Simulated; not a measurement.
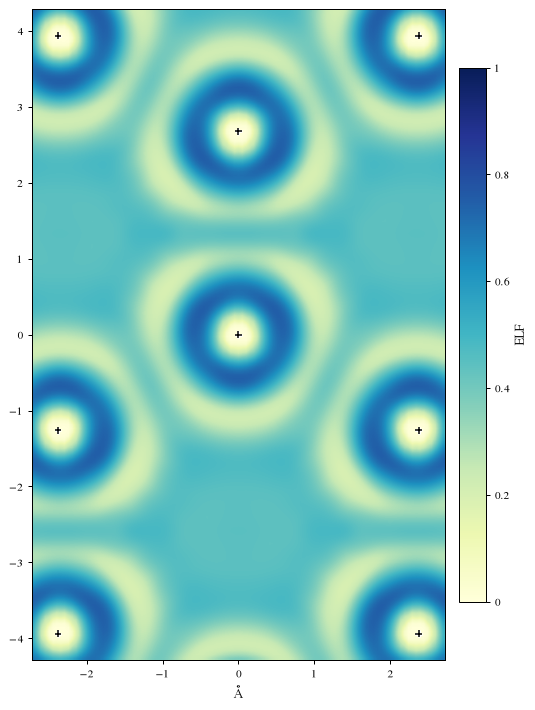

The electron localisation function on a plane through atoms (crosses mark nuclei in the plane).

These are results of DFT PBE, scalar-relativistic, plane waves, PAW, not measurements.

Candidates:
A. BW2, a = 5.57 Å, b = 5.57 Å, c = 4.74 Å, α = 90.00°, β = 90.00°, γ = 90.00°. Space group I4/mcm; computed pressure about 5 GPa in this cell.
B. AlN, a = 3.13 Å, b = 3.13 Å, c = 5.02 Å, α = 90.00°, β = 90.00°, γ = 120.00°. Space group P6₃mc.
C. TeRh, a = 4.06 Å, b = 4.06 Å, c = 5.70 Å, α = 90.00°, β = 90.00°, γ = 120.00°. Space group P6₃/mmc; started from the database_194 prototype, which need not be the ambient phase; computed without spin polarisation.

Which system is this?

Candidate A: BW2 on the (110) plane of the conventional cell, which holds W. W–W (2.68 Å): the ELF is about 0.45 at the midpoint.

Timing: 3 timed runs behind this (inputs of 4 to 6 atoms) needed 12 to 62 s of wall time each, on 1 to 2 threads of Arm Neoverse V2 or Intel Xeon 6975P-C (Granite Rapids). The hosts were shared, so the times are rough. The program was a development build.
